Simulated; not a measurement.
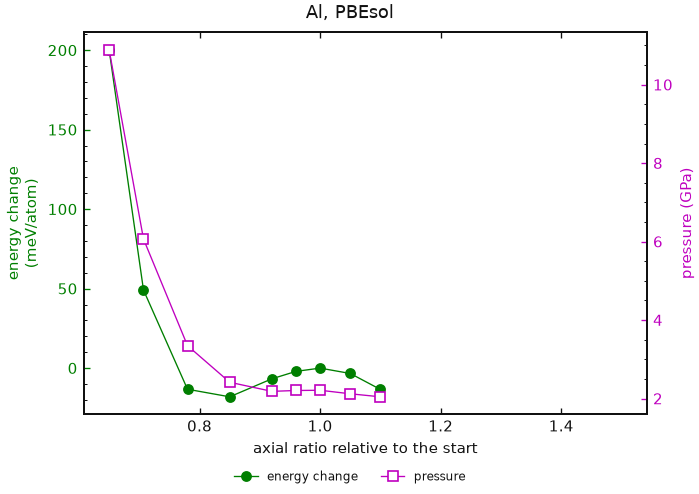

Plotted: energy change and pressure against relative axial ratio for Al, space group Im-3m (No. 229).

Structure:
```yaml
crystal:
  lattice:
    - [-1.59122, 1.59122, 1.59122]
    - [1.59122, -1.59122, 1.59122]
    - [1.59122, 1.59122, -1.59122]
  atoms:
    - { symbol: Al, position: [0.00000, 0.00000, 0.00000] }
```

How it was computed, with an electronic-structure code: deformation of a crystal at fixed volume, lengths along the axis scaled against those across it, fractional coordinates fixed, by plane-wave density functional theory with PAW datasets, free energies less that of the undisturbed cell, pressure positive in compression; scalar-relativistic. Level: PBEsol, no spin polarisation.

- wave cutoff: 420 eV
- k mesh: 24×24×24
- occupations: Gaussian
- smearing width: 0.15 eV
- k shift: (0, 0, 0) (mesh steps)
- start: as given
- path: tetragonal
- axis direction: (0, 0, 1) (Cartesian unit vector)

The points at relative axial ratio 1.200, 1.300, 1.414 and 1.500 are left out of the plot. What values does the calculation give there?

```json
{"axial ratio relative to the start": "1.200", "energy change (meV/atom)": "-53", "pressure (GPa)": "1.5"}
{"axial ratio relative to the start": "1.300", "energy change (meV/atom)": "-88", "pressure (GPa)": "0.8"}
{"axial ratio relative to the start": "1.414", "energy change (meV/atom)": "-100", "pressure (GPa)": "0.3"}
{"axial ratio relative to the start": "1.500", "energy change (meV/atom)": "-94", "pressure (GPa)": "0.6"}
```

Limits of the calculation: reference crystal is not relaxed.

Timing: 13 of the runs behind this (PBEsol single point) took 2.9 to 20 s of wall time each (median 14 s), on one thread of Intel Xeon at 2.5 GHz (Skylake/Cascade Lake) or Intel Xeon at 2.7 GHz. Launch command: `dft run input.yaml --threads 1 --pin off --max-ram 2560MiB --backend cpu --events-out ev --progress --plain --runs-dir out`. The hosts were shared, and the program was a development build.
